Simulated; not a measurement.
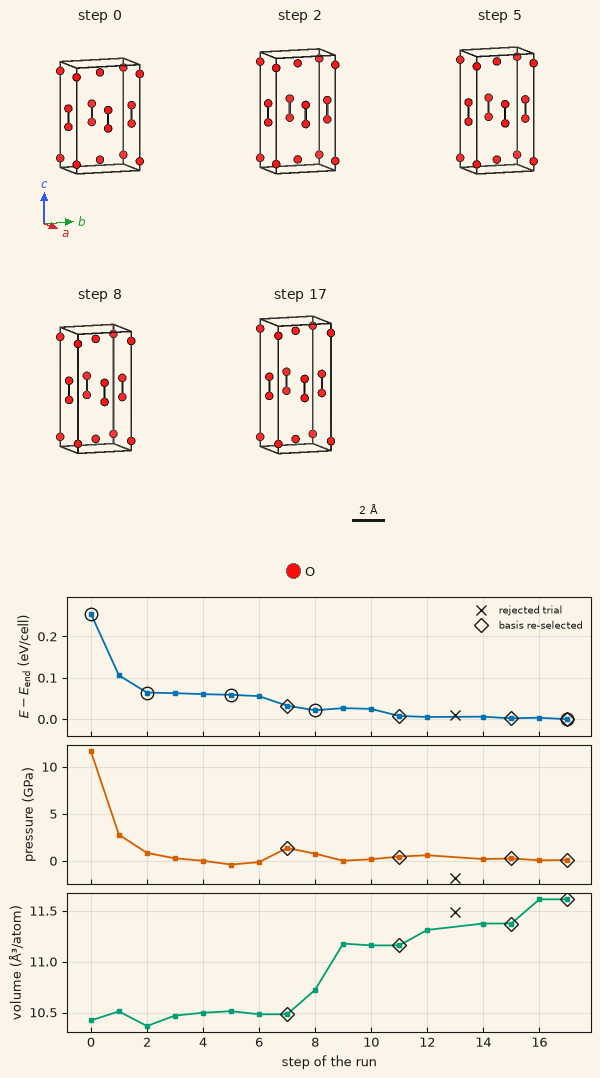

Frames of a relaxation of solid O (set up in Fmmm) (coarse preliminary run), marked on the history of the run. Style: ball-and-stick. Shown: the conventional cell (4 times the calculation's cell), slightly off an axis. Lengths and directions refer to the drawn axes.

Level of theory: DFT PBE+D3(BJ), scalar-relativistic, plane waves, PAW.

Input file:
```yaml
crystal:
  lattice:
    - [0.0, 2.10755, 3.34485]
    - [1.47835, 0.0, 3.34485]
    - [1.47835, 2.10755, 0.0]
  atoms:
    - { symbol: O, position: [0.0871, 0.0871, 0.9129] }
    - { symbol: O, position: [0.9129, 0.9129, 0.0871] }
basis:
  ecutwfc: 420
kpoints:
  mp_grid: { grid: [8, 8, 8] }
hamiltonian:
  xc: pbe
  dispersion: d3bj
scf:
  occupations: { method: gaussian, width: 0.1 }
output:
  forces: true
  stress: true
  eigenvalues: true
relax:
  adjacent_minimum: "off"
  f_tol: 0.05
  max_steps: 80
  cell: { stress_tol: 0.5 }
```

Launched with:
```bash
dft run input.yaml --threads 2 --pin off --max-ram 5120MiB --backend cpu --events-out ev --progress --plain --runs-dir out
```

### Describe the path.

The largest moves relative to the cell, 0.096 Å, are those of O1 and O2. O1 goes along −c. The volume changes by +11.4 %, with a 2.957 → 3.290 Å (+11.3 %), b 4.215 → 3.504 Å (−16.9 %), c 6.690 → 8.059 Å (+20.5 %). Near-neighbour distances that change, for instance: O1–O2 1.165 → 1.213 Å. The space group stays Fmmm (No. 69). Over 12 accepted moves (17 points after the start) the energy falls by 0.255 eV per cell of the calculation. The largest force component goes from 3.8 to 0.028 eV/Å. The pressure goes from 11.67 to 0.08 GPa. The line search rejected the trial step at point 13 of the run, counted from 0. At 4 points the geometry stayed and the basis and grid were re-selected for the new cell (energy shift of 23.1 meV per cell of the calculation at most each time). Energy changes below include the shifts from bases selected anew. From step 0 to 2: O atoms move most (0.03 Å), volume −0.5 %, energy −0.191 eV per cell of the calculation. From step 2 to 5: volume +1.4 %, energy −5.5 meV per cell of the calculation. From step 5 to 8: volume +2.0 %, energy −37.3 meV per cell of the calculation. From step 8 to 17: O atoms move most (0.04 Å), volume +8.3 %, energy −21.6 meV per cell of the calculation.

Run time: a run of the PBE+D3(BJ) cell relaxation behind this (2 atoms in its input) took 7.5 s of wall time on 2 threads of Intel Xeon 6975P-C (Granite Rapids). The host was shared with other jobs. The program was a development build.
